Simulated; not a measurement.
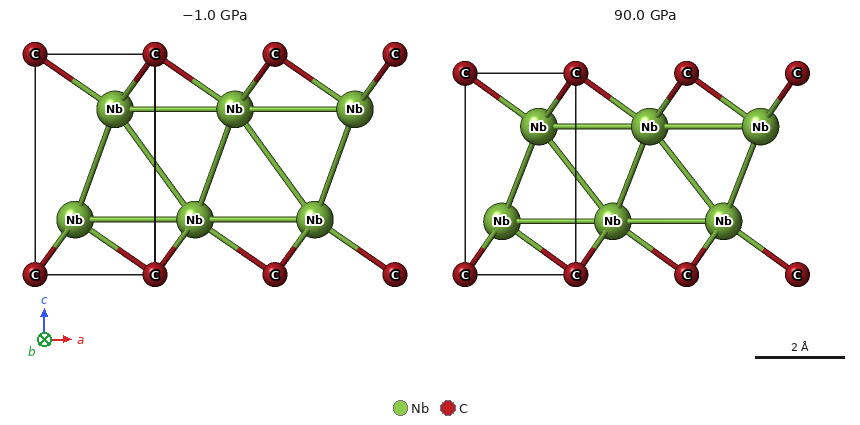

Crystalline Nb2C (set up in P-3m1), relaxed (cell and atoms) at several target pressures. The picture shows the first and the last member. The picture is a ball-and-stick view of the cell of the calculation, repeated 3 × 1 × 1 with one cell outlined, seen along the b axis.

Computed with an electronic-structure code: DFT PBEsol, scalar-relativistic, plane waves, PAW. Set-up: plane-wave cutoff 420 eV; k-point mesh 15 × 15 × 8 at −1.0 to 25.0, 18 × 18 × 10 at 50.0 and 90.0 GPa; occupations gaussian; smearing width 0.1 eV; no spin polarisation; cell and atoms relaxed; force threshold 0.008 eV/Å.

```json
{"pressure (GPa)": "−1.0", "volume (Å³/atom)": "13.873", "a (Å)": "3.115", "c (Å)": "4.954"}
{"pressure (GPa)": "0.0", "volume (Å³/atom)": "13.812", "a (Å)": "3.110", "c (Å)": "4.947"}
{"pressure (GPa)": "1.0", "volume (Å³/atom)": "13.754", "a (Å)": "3.106", "c (Å)": "4.940"}
{"pressure (GPa)": "4.0", "volume (Å³/atom)": "13.585", "a (Å)": "3.093", "c (Å)": "4.919"}
{"pressure (GPa)": "12.0", "volume (Å³/atom)": "?", "a (Å)": "?", "c (Å)": "?"}
{"pressure (GPa)": "25.0", "volume (Å³/atom)": "12.629", "a (Å)": "3.020", "c (Å)": "4.798"}
{"pressure (GPa)": "50.0", "volume (Å³/atom)": "11.797", "a (Å)": "2.955", "c (Å)": "4.679"}
{"pressure (GPa)": "90.0", "volume (Å³/atom)": "10.813", "a (Å)": "2.877", "c (Å)": "4.526"}
```

### Estimate the missing row from the others, and compare with the calculation.

Murnaghan's form V = V₀(1 + B′P/B₀)^(−1/B′), with V₀ = 13.812 Å³ from the row at zero pressure, fits the other rows with B₀ = 242 GPa and B′ = 3.22 (largest miss 0.008 Å³). At 12.0 GPa it gives 13.812 × (1 + 3.22 × 12.0/242)^(−1/3.22) = 13.191 Å³ per atom. The calculation gives 13.181 Å³/atom (a = 3.062 Å, c = 4.869 Å). The estimate is 0.010 Å³/atom too high. From the first member to the last: Nb–Nb 3.063 → 2.701 Å, Nb–Nb 3.115 → 2.877 Å, Nb–Nb 3.059 → 2.915 Å.

The whole series:

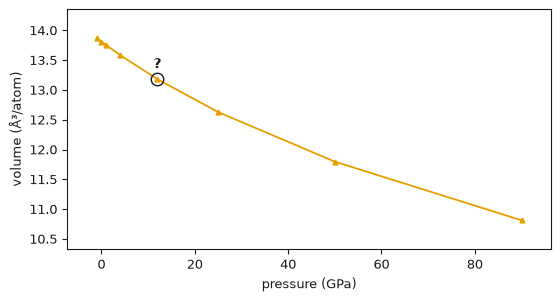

Cost: 8 of the runs behind this (inputs of 3 atoms) took 74 s to 2.4 min of wall time each (median 79 s), on one thread (processor not recorded). Of these: PBEsol cell relaxation, 79 s. Launch command: `dft run input.yaml --threads 1 --pin off --max-ram 1331MiB --backend cpu --events-out ev --progress --plain --runs-dir out`. The program was a development build.
